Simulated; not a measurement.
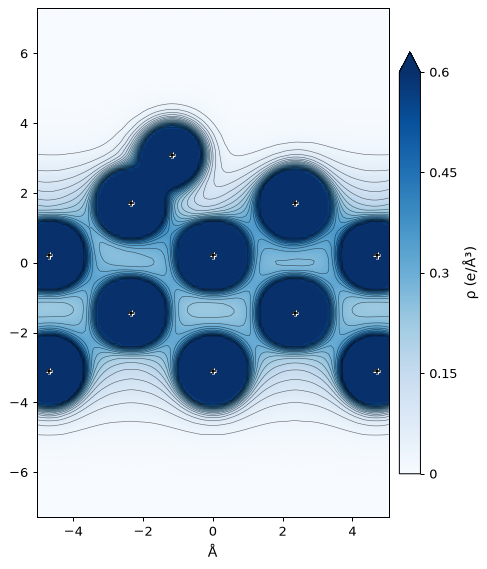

The valence electron density on a plane through atoms (crosses mark nuclei in the plane).

Level of theory: DFT PBE, scalar-relativistic, plane waves, PAW.

Candidates:
A. Ta₁₆O (slab), a = 6.64 Å, b = 6.64 Å, c = 20.30 Å, α = 90.00°, β = 90.00°, γ = 90.00°. A point of a scan over the structure, not its minimum; not relaxed (largest force 1.9 eV/Å); PAW files of the earlier set (soft_1).
B. Al, a = 2.85 Å, b = 2.85 Å, c = 9.38 Å, α = 90.00°, β = 90.00°, γ = 120.00°. Space group P6₃/mmc; a cell that goes back to a database of computed crystals (as listed there, or changed since), not necessarily the ambient phase; PAW files of the earlier set (soft_1).

> Which candidate gave the map?

Candidate A: Ta₁₆O on the (11̄0) plane of the calculation cell, a cut from vacuum to vacuum, which holds Ta and O. Ta–O (1.82 Å): ρ is about 1.4 e/Å³ halfway. Ta–Ta (2.78 Å): ρ is about 0.35 e/Å³ halfway.

Wall-clock times: PBE cell relaxation (4 atoms), 71 s on one thread of Arm Neoverse N1; PBE relaxation (17 atoms), 73 s on 4 threads of Intel Xeon Platinum 8259CL (Skylake/Cascade Lake). Each time covers all that its run computed. The hosts were shared, and the program was a development build.
